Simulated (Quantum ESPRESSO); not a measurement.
# Molecular dynamics of NiO$_{2}$ (part 2 of 4)

Continued. System: NiO$_{2}$ (P-3m1, 3 atoms in the cell). Method: Kohn-Sham DFT of a periodic cell, PBEsol, DFT+U, SSSP 1.3 efficiency PBE, spin-polarised (Quantum ESPRESSO 7.5); cutoff 748.31 eV, 4×4×2 k-mesh, Gaussian smearing of 0.1 eV, collinear spins. The structure derives from a Materials Project entry.

Geometry of the input (Å; fractional positions):
```
2.7988  0.0000  0.0000
-1.3994  2.4238  0.0000
0.0000  0.0000  4.6183
Ni 0.0000  0.0000  0.5000
O  0.3333  0.6667  0.2940
O  0.6667  0.3333  0.7060
```

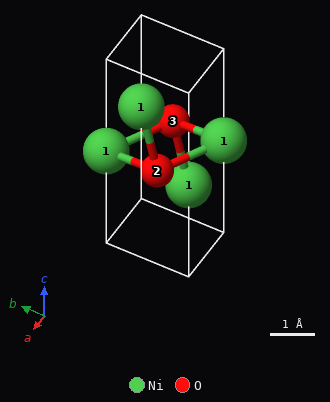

*The starting structure (ball-and-stick view of the cell of the calculation, seen at an oblique angle; atoms are numbered from 1 in the order of the input).*

What the program printed, continued:
```
   -96.6209 -57.2284 -57.0469 -56.7790 -11.9417 -10.3050   0.3143   1.4792
     1.5203   2.3174   2.7824   4.7198   5.7809   6.0424   6.2081   8.1663
     9.1727  17.8700  19.1179  22.7998  23.5022  24.8574  27.6939  28.4724
    31.1597

          k = 0.0000-0.5774 0.0000 (  1444 PWs)   bands (ev):

   -96.6187 -57.2504 -57.0584 -56.7751 -10.8316 -10.6355  -0.5401   1.7074
     2.4945   2.5239   3.6828   4.0779   4.1537   4.8923   5.2787   8.6687
     9.3064  19.4370  20.4307  21.0369  23.2743  23.9690  25.7512  28.6667
    31.4695

          k = 0.0000-0.5774-0.3030 (  1456 PWs)   bands (ev):

   -96.6187 -57.2504 -57.0584 -56.7751 -10.7891 -10.6696  -0.6294   1.7034
     2.1909   2.6648   3.6833   4.1001   4.2093   5.0971   5.4473   8.6206
     9.2703  18.7479  20.1403  21.5921  23.2617  24.9336  26.4937  28.9744
    30.3349

          k = 0.2500 0.1443 0.0000 (  1451 PWs)   bands (ev):

   -96.6210 -57.2138 -57.0599 -56.7792 -12.0536 -10.1504   0.2767   1.2114
     1.2296   2.5444   2.8531   4.9711   5.4563   5.9249   6.5080   8.0251
     9.6781  16.9217  20.4282  22.1286  22.9146  26.3552  27.7313  28.4974
    31.4625

          k = 0.2500 0.1443-0.3030 (  1456 PWs)   bands (ev):

   -96.6210 -57.2138 -57.0599 -56.7792 -11.9826 -10.2544   0.1710   1.2086
     1.4465   2.5696   2.8468   4.9690   5.4772   6.0982   6.2672   7.9906
     9.6474  17.7759  19.0604  22.9230  23.3249  24.9068  27.7099  28.3848
    30.7202

          k = 0.2500 0.4330 0.0000 (  1458 PWs)   bands (ev):

   -96.6185 -57.2350 -57.0727 -56.7753 -11.0500 -10.4194   0.4054   0.7302
     1.9748   2.4087   2.8995   4.1904   4.7936   5.3174   6.0613   8.3371
     8.8252  19.5371  21.5281  22.6447  22.7514  24.0100  25.1486  26.8437
    30.3020

          k = 0.2500 0.4330-0.3030 (  1456 PWs)   bands (ev):

   -96.6185 -57.2350 -57.0727 -56.7753 -11.0127 -10.4518   0.2545   0.6313
     2.0553   2.5904   2.8755   4.2002   4.8348   5.3695   5.8771   8.4217
     9.0207  19.4476  21.3105  22.0513  22.6688  24.4543  24.9255  29.0058
    29.6013

          k = 0.2500-0.4330 0.0000 (  1458 PWs)   bands (ev):

   -96.6184 -57.2529 -57.0567 -56.7751 -11.0492 -10.4139   0.4318   0.7771
     2.2973   2.6052   3.2800   3.8258   4.3178   4.8231   6.3538   8.2174
     8.9259  19.6489  22.0456  22.2567  22.4954  23.0251  25.9042  27.0721
    30.7970

          k = 0.2500-0.4330-0.3030 (  1456 PWs)   bands (ev):

   -96.6184 -57.2529 -57.0567 -56.7751 -11.0019 -10.4608   0.3028   0.7416
     2.4137   2.7546   3.1360   3.8277   4.3509   4.9711   6.0940   8.4485
     8.9196  19.2262  21.3169  22.7586  23.0295  24.2203  25.2203  28.0006
    28.6966

          k = 0.2500-0.1443 0.0000 (  1451 PWs)   bands (ev):

   -96.6209 -57.2325 -57.0432 -56.7789 -12.0135 -10.2012   0.5412   1.2146
     1.6025   2.1701   2.8164   4.5226   5.7082   5.9883   6.5083   8.4268
     9.0333  16.9784  20.3081  21.9262  23.4044  25.6834  28.1270  28.3858
    31.3206

          k = 0.2500-0.1443-0.3030 (  1456 PWs)   bands (ev):

   -96.6209 -57.2325 -57.0432 -56.7790 -11.9378 -10.3123   0.3796   1.5370
     1.6043   2.1827   2.8021   4.5589   5.9095   6.0005   6.2370   8.2499
     8.9729  17.9113  19.1702  22.7483  23.5771  24.9490  27.7121  28.2799
    31.2271

          k =-0.5000-0.2887 0.0000 (  1444 PWs)   bands (ev):

   -96.6189 -57.2206 -57.0850 -56.7755 -10.9905 -10.4886  -0.4793   1.3953
     2.1942   2.2918   3.6609   4.0514   4.4374   5.3180   5.4019   8.4257
     9.7364  19.7228  20.1241  21.4105  22.8146  24.9854  25.1080  28.1215
    31.5937

          k =-0.5000-0.2887-0.3030 (  1456 PWs)   bands (ev):

   -96.6189 -57.2206 -57.0850 -56.7756 -10.9953 -10.4677  -0.6252   1.3644
     1.8792   2.5190   3.6615   4.1148   4.4799   5.1996   5.8860   8.5315
     9.6634  18.6264  19.7715  22.1238  22.8955  25.5921  25.7663  28.5535
    31.3413

          k =-0.5000 0.0000 0.0000 (  1458 PWs)   bands (ev):

   -96.6185 -57.2395 -57.0686 -56.7753 -11.0683 -10.3998   0.4024   0.7771
     2.0826   2.3751   2.9599   4.1352   4.6659   5.2002   6.1576   8.2913
     8.8792  19.5825  21.6450  22.4347  22.6614  23.8574  25.4437  26.8379
    30.3827

          k =-0.5000 0.0000-0.3030 (  1456 PWs)   bands (ev):

   -96.6185 -57.2395 -57.0686 -56.7753 -11.0287 -10.4362   0.2685   0.6838
     2.1603   2.5303   2.9463   4.1349   4.7153   5.2708   5.9459   8.4363
     8.9935  19.3915  21.3016  22.2435  22.8248  24.4070  24.9768  28.6502
    29.3592

          k =-0.5000-0.8660 0.0000 (  1444 PWs)   bands (ev):

   -96.6186 -57.2579 -57.0516 -56.7751 -10.9153 -10.5460  -0.5535   1.8787
     2.4923   2.6381   3.7006   3.9930   4.1207   4.7224   5.2742   8.7635
     9.1557  19.4795  20.4253  20.9493  23.5100  23.6027  26.0481  28.5397
    31.4398

          k =-0.5000-0.8660-0.3030 (  1456 PWs)   bands (ev):

   -96.6186 -57.2579 -57.0516 -56.7751 -10.8671 -10.5900  -0.6149   1.8687
     2.3283   2.6286   3.7082   3.9836   4.1842   5.0778   5.2825   8.6810
     9.1078  18.8952  20.2778  21.5322  23.2463  24.7821  26.8349  28.8652
    29.9895

 ------ SPIN DOWN ----------

          k = 0.0000 0.0000 0.0000 (  1449 PWs)   bands (ev):

   -96.6237 -57.2070 -57.0342 -56.7827 -12.8125 -10.0151   0.2428   0.7281
     0.8712   3.1823   3.6169   5.6572   5.9525   6.0702   6.3606   9.0612
     9.7995  14.7763  18.1594  21.8340  26.2792  27.3715  30.4978  30.8215
    31.4944

          k = 0.0000 0.0000-0.3030 (  1472 PWs)   bands (ev):

   -96.6237 -57.2070 -57.0342 -56.7828 -12.7275 -10.1849   0.7198   0.7358
     0.9232   3.1781   3.6156   5.0408   5.6559   6.1274   6.3891   9.1011
     9.8226  16.8284  17.0642  20.8797  26.4287  27.2388  28.9426  30.0611
    31.1243

          k = 0.0000 0.2887 0.0000 (  1451 PWs)   bands (ev):

   -96.6209 -57.2284 -57.0469 -56.7789 -12.0164 -10.1961   0.4701   1.1915
     1.5088   2.3022   2.7879   4.6964   5.6988   5.8960   6.4826   8.3105
     9.2235  16.9564  20.3316  21.9857  23.2432  25.7851  28.0584  28.5249
    31.4129

          k = 0.0000 0.2887-0.3030 (  1456 PWs)   bands (ev):

   -96.6209 -57.2284 -57.0469 -56.7790 -11.9417 -10.3050   0.3143   1.4792
     1.5203   2.3174   2.7824   4.7198   5.7809   6.0424   6.2081   8.1663
     9.1727  17.8700  19.1179  22.7998  23.5022  24.8574  27.6939  28.4724
    31.1597

          k = 0.0000-0.5774 0.0000 (  1444 PWs)   bands (ev):

   -96.6187 -57.2504 -57.0584 -56.7751 -10.8316 -10.6355  -0.5401   1.7074
     2.4945   2.5239   3.6828   4.0779   4.1537   4.8923   5.2787   8.6687
     9.3064  19.4370  20.4307  21.0369  23.2743  23.9690  25.7512  28.6667
    31.4695

          k = 0.0000-0.5774-0.3030 (  1456 PWs)   bands (ev):

   -96.6187 -57.2504 -57.0584 -56.7751 -10.7891 -10.6696  -0.6294   1.7034
     2.1909   2.6648   3.6833   4.1001   4.2093   5.0971   5.4473   8.6206
     9.2703  18.7479  20.1403  21.5921  23.2617  24.9336  26.4937  28.9744
    30.3349

          k = 0.2500 0.1443 0.0000 (  1451 PWs)   bands (ev):

   -96.6210 -57.2138 -57.0599 -56.7792 -12.0536 -10.1504   0.2767   1.2114
     1.2296   2.5444   2.8531   4.9711   5.4563   5.9249   6.5080   8.0251
     9.6781  16.9217  20.4282  22.1286  22.9146  26.3552  27.7313  28.4974
    31.4625

          k = 0.2500 0.1443-0.3030 (  1456 PWs)   bands (ev):

   -96.6210 -57.2138 -57.0599 -56.7792 -11.9826 -10.2544   0.1710   1.2086
     1.4465   2.5696   2.8468   4.9690   5.4772   6.0982   6.2672   7.9906
     9.6474  17.7759  19.0604  22.9230  23.3249  24.9068  27.7099  28.3848
    30.7202

          k = 0.2500 0.4330 0.0000 (  1458 PWs)   bands (ev):

   -96.6185 -57.2350 -57.0727 -56.7753 -11.0500 -10.4194   0.4054   0.7302
     1.9748   2.4087   2.8995   4.1904   4.7936   5.3174   6.0613   8.3371
     8.8252  19.5371  21.5281  22.6447  22.7514  24.0100  25.1486  26.8437
    30.3020

          k = 0.2500 0.4330-0.3030 (  1456 PWs)   bands (ev):

   -96.6185 -57.2350 -57.0727 -56.7753 -11.0127 -10.4518   0.2545   0.6313
     2.0553   2.5904   2.8755   4.2002   4.8348   5.3695   5.8771   8.4217
     9.0207  19.4476  21.3105  22.0513  22.6688  24.4543  24.9255  29.0058
    29.6013

          k = 0.2500-0.4330 0.0000 (  1458 PWs)   bands (ev):

   -96.6184 -57.2529 -57.0567 -56.7751 -11.0492 -10.4139   0.4318   0.7771
     2.2973   2.6052   3.2800   3.8258   4.3178   4.8231   6.3538   8.2174
     8.9259  19.6489  22.0456  22.2567  22.4954  23.0251  25.9042  27.0721
    30.7970

          k = 0.2500-0.4330-0.3030 (  1456 PWs)   bands (ev):

   -96.6184 -57.2529 -57.0567 -56.7751 -11.0019 -10.4608   0.3028   0.7416
     2.4137   2.7546   3.1360   3.8277   4.3509   4.9711   6.0940   8.4485
     8.9196  19.2262  21.3169  22.7586  23.0295  24.2203  25.2203  28.0006
    28.6966

          k = 0.2500-0.1443 0.0000 (  1451 PWs)   bands (ev):

   -96.6209 -57.2325 -57.0432 -56.7789 -12.0135 -10.2012   0.5412   1.2146
     1.6025   2.1701   2.8164   4.5226   5.7082   5.9883   6.5083   8.4268
     9.0333  16.9784  20.3081  21.9262  23.4044  25.6834  28.1270  28.3858
    31.3206

          k = 0.2500-0.1443-0.3030 (  1456 PWs)   bands (ev):

   -96.6209 -57.2325 -57.0432 -56.7790 -11.9378 -10.3123   0.3796   1.5370
     1.6043   2.1827   2.8021   4.5589   5.9095   6.0005   6.2370   8.2499
     8.9729  17.9113  19.1702  22.7483  23.5771  24.9490  27.7121  28.2799
    31.2271

          k =-0.5000-0.2887 0.0000 (  1444 PWs)   bands (ev):

   -96.6189 -57.2206 -57.0850 -56.7755 -10.9905 -10.4886  -0.4793   1.3953
     2.1942   2.2918   3.6609   4.0514   4.4374   5.3180   5.4019   8.4257
     9.7364  19.7228  20.1241  21.4105  22.8146  24.9854  25.1080  28.1215
    31.5937

          k =-0.5000-0.2887-0.3030 (  1456 PWs)   bands (ev):

   -96.6189 -57.2206 -57.0850 -56.7756 -10.9953 -10.4677  -0.6252   1.3644
     1.8792   2.5190   3.6615   4.1148   4.4799   5.1996   5.8860   8.5315
     9.6634  18.6264  19.7715  22.1238  22.8955  25.5921  25.7663  28.5535
    31.3413

          k =-0.5000 0.0000 0.0000 (  1458 PWs)   bands (ev):

   -96.6185 -57.2395 -57.0686 -56.7753 -11.0683 -10.3998   0.4024   0.7771
     2.0826   2.3751   2.9599   4.1352   4.6659   5.2002   6.1576   8.2913
     8.8792  19.5825  21.6450  22.4347  22.6614  23.8574  25.4437  26.8379
    30.3827

          k =-0.5000 0.0000-0.3030 (  1456 PWs)   bands (ev):

   -96.6185 -57.2395 -57.0686 -56.7753 -11.0287 -10.4362   0.2685   0.6838
     2.1603   2.5303   2.9463   4.1349   4.7153   5.2708   5.9459   8.4363
     8.9935  19.3915  21.3016  22.2435  22.8248  24.4070  24.9768  28.6502
    29.3592

          k =-0.5000-0.8660 0.0000 (  1444 PWs)   bands (ev):

   -96.6186 -57.2579 -57.0516 -56.7751 -10.9153 -10.5460  -0.5535   1.8787
     2.4923   2.6381   3.7006   3.9930   4.1207   4.7224   5.2742   8.7635
     9.1557  19.4795  20.4253  20.9493  23.5100  23.6027  26.0481  28.5397
    31.4398

          k =-0.5000-0.8660-0.3030 (  1456 PWs)   bands (ev):

   -96.6186 -57.2579 -57.0516 -56.7751 -10.8671 -10.5900  -0.6149   1.8687
     2.3283   2.6286   3.7082   3.9836   4.1842   5.0778   5.2825   8.6810
     9.1078  18.8952  20.2778  21.5322  23.2463  24.7821  26.8349  28.8652
    29.9895

     the Fermi energy is     7.1606 ev

!    total energy              =    -424.97571828 Ry
     estimated scf accuracy    <          1.2E-09 Ry
     smearing contrib. (-TS)   =      -0.00000000 Ry
     internal energy E=F+TS    =    -424.97571828 Ry

     total magnetization       =    -0.00 Bohr mag/cell
     absolute magnetization    =     0.00 Bohr mag/cell

     convergence has been achieved in   7 iterations

     Forces acting on atoms (cartesian axes, Ry/au):

     atom    1 type  1   force =     0.00303950   -0.03807868    0.00518517
     atom    2 type  2   force =     0.05646682    0.03198334   -0.02822771
     atom    3 type  2   force =    -0.05950632    0.00609534    0.02304255

     Total force =     0.102973     Total SCF correction =     0.000093

     Entering Dynamics:    iteration =    19
                           time      =   0.0368 pico-seconds

     Soft (Berendsen) velocity rescaling

ATOMIC_POSITIONS (angstrom)
Ni               0.0083180977        0.0197298908        2.3095428602
O               -0.1002032706        1.5565783066        1.3967178300
O                1.4690787062        0.7948574662        3.2200644103

     kinetic energy (Ekin) =           0.01954134 Ry
     temperature           =        1028.44440316 K
     Ekin + Etot (const)   =        -424.95617694 Ry

     Linear momentum :   -0.0000000000    0.0000000000    0.0000000000

     second order wave-functions extrapolation
     second order charge density extrapolation

     Check: negative core charge=   -0.000008
     Generating pointlists ...

     Atomic wfc used for Hubbard projectors are NOT orthogonalized

     Self-consistent Calculation

     iteration #  1     ecut=    55.00 Ry     beta= 0.30
     Davidson diagonalization with overlap
     ethr =  1.00E-06,  avg # of iterations =  3.1

     =================== HUBBARD OCCUPATIONS ===================
     ------------------------ ATOM    1 ------------------------
     Tr[ns(  1)] (up, down, total) =   4.25961  4.25961  8.51921
     Atomic magnetic moment for atom   1 =   0.00000
     SPIN  1
     eigenvalues:
       0.643  0.648  0.987  0.990  0.992
     eigenvectors (columns):
       0.001 -0.000 -0.924  0.132 -0.359
      -0.511 -0.561 -0.248 -0.138  0.586
       0.606 -0.482 -0.049 -0.623 -0.101
      -0.462  0.432 -0.038 -0.752 -0.182
       0.398  0.515 -0.285 -0.102  0.696
     occupation matrix ns (before diag.):
       0.988 -0.001 -0.000  0.000 -0.001
      -0.001  0.792  0.015  0.001  0.170
      -0.000  0.015  0.783  0.169  0.001
       0.000  0.001  0.169  0.852 -0.013
      -0.001  0.170  0.001 -0.013  0.845
     SPIN  2
     eigenvalues:
       0.643  0.648  0.987  0.990  0.992
     eigenvectors (columns):
       0.001 -0.000 -0.924  0.132 -0.359
      -0.511 -0.561 -0.248 -0.138  0.586
       0.606 -0.482 -0.049 -0.623 -0.101
      -0.462  0.432 -0.038 -0.752 -0.182
       0.398  0.515 -0.285 -0.102  0.696
     occupation matrix ns (before diag.):
       0.988 -0.001 -0.000  0.000 -0.001
      -0.001  0.792  0.015  0.001  0.170
      -0.000  0.015  0.783  0.169  0.001
       0.000  0.001  0.169  0.852 -0.013
      -0.001  0.170  0.001 -0.013  0.845

     Number of occupied Hubbard levels =    8.5192

     Threshold (ethr) on eigenvalues was too large:
     Diagonalizing with lowered threshold

     Davidson diagonalization with overlap
     ethr =  4.12E-08,  avg # of iterations =  1.0

     total energy              =    -424.97529420 Ry
     estimated scf accuracy    <       0.00001233 Ry

     total magnetization       =    -0.00 Bohr mag/cell
     absolute magnetization    =     0.00 Bohr mag/cell

     iteration #  2     ecut=    55.00 Ry     beta= 0.30
     Davidson diagonalization with overlap
     ethr =  4.11E-08,  avg # of iterations =  2.0

     total energy              =    -424.97529659 Ry
     estimated scf accuracy    <       0.00003760 Ry

     total magnetization       =    -0.00 Bohr mag/cell
     absolute magnetization    =     0.00 Bohr mag/cell

     iteration #  3     ecut=    55.00 Ry     beta= 0.30
     Davidson diagonalization with overlap
     ethr =  4.11E-08,  avg # of iterations =  1.1

     total energy              =    -424.97529679 Ry
     estimated scf accuracy    <       0.00000118 Ry

     total magnetization       =    -0.00 Bohr mag/cell
     absolute magnetization    =     0.00 Bohr mag/cell

     iteration #  4     ecut=    55.00 Ry     beta= 0.30
     Davidson diagonalization with overlap
     ethr =  3.94E-09,  avg # of iterations =  1.0

     total energy              =    -424.97529552 Ry
     estimated scf accuracy    <       0.00000045 Ry

     total magnetization       =     0.00 Bohr mag/cell
     absolute magnetization    =     0.00 Bohr mag/cell

     iteration #  5     ecut=    55.00 Ry     beta= 0.30
     Davidson diagonalization with overlap
     ethr =  1.51E-09,  avg # of iterations =  2.0

     total energy              =    -424.97529552 Ry
     estimated scf accuracy    <       0.00000006 Ry

     total magnetization       =    -0.00 Bohr mag/cell
     absolute magnetization    =     0.00 Bohr mag/cell

     iteration #  6     ecut=    55.00 Ry     beta= 0.30
     Davidson diagonalization with overlap
     ethr =  2.05E-10,  avg # of iterations =  1.0

     total energy              =    -424.97529551 Ry
     estimated scf accuracy    <       0.00000002 Ry

     total magnetization       =    -0.00 Bohr mag/cell
     absolute magnetization    =     0.00 Bohr mag/cell

     iteration #  7     ecut=    55.00 Ry     beta= 0.30
     Davidson diagonalization with overlap
     ethr =  7.21E-11,  avg # of iterations =  1.7

     Magnetic moment per site  (integrated on atomic sphere of radius R)
     atom   1 (R=0.261)  charge= 14.7760  magn=  0.0000
     atom   2 (R=0.261)  charge=  4.8233  magn=  0.0000
     atom   3 (R=0.261)  charge=  4.8202  magn= -0.0000

     End of self-consistent calculation

     =================== HUBBARD OCCUPATIONS ===================
     ------------------------ ATOM    1 ------------------------
     Tr[ns(  1)] (up, down, total) =   4.25941  4.25941  8.51882
     Atomic magnetic moment for atom   1 =   0.00000
     SPIN  1
     eigenvalues:
       0.643  0.648  0.987  0.990  0.991
     eigenvectors (columns):
       0.001 -0.000 -0.924  0.134 -0.359
      -0.504 -0.569 -0.248 -0.137  0.585
       0.612 -0.474 -0.051 -0.623 -0.101
      -0.468  0.426 -0.040 -0.751 -0.181
       0.391  0.520 -0.285 -0.102  0.697
     occupation matrix ns (before diag.):
       0.988 -0.001 -0.000  0.000 -0.001
      -0.001  0.792  0.015  0.001  0.170
      -0.000  0.015  0.783  0.169  0.001
       0.000  0.001  0.169  0.852 -0.013
      -0.001  0.170  0.001 -0.013  0.845
     SPIN  2
     eigenvalues:
       0.643  0.648  0.987  0.990  0.991
     eigenvectors (columns):
       0.001 -0.000 -0.924  0.134 -0.359
      -0.504 -0.569 -0.248 -0.137  0.585
       0.612 -0.474 -0.051 -0.623 -0.101
      -0.468  0.426 -0.040 -0.751 -0.181
       0.391  0.520 -0.285 -0.102  0.697
     occupation matrix ns (before diag.):
       0.988 -0.001 -0.000  0.000 -0.001
      -0.001  0.792  0.015  0.001  0.170
      -0.000  0.015  0.783  0.169  0.001
       0.000  0.001  0.169  0.852 -0.013
      -0.001  0.170  0.001 -0.013  0.845

     Number of occupied Hubbard levels =    8.5188

 ------ SPIN UP ------------

          k = 0.0000 0.0000 0.0000 (  1449 PWs)   bands (ev):

   -96.6238 -57.2008 -57.0385 -56.7851 -12.8023 -10.0245   0.2456   0.7465
     0.8757   3.1627   3.5584   5.7146   5.9279   6.1197   6.3562   9.0877
     9.7585  14.7673  18.1623  21.8274  26.3413  27.3314  30.4929  30.8717
    31.4901

          k = 0.0000 0.0000-0.3030 (  1472 PWs)   bands (ev):
```

Cost: the PBEsol+U dynamics run behind this (3 atoms in its input) needed 6.7 min on one thread of Arm Neoverse V1. Launch command: `OMP_NUM_THREADS=1 pw.x -in pw.in > pw.out`. The host was shared, so the time is rough.
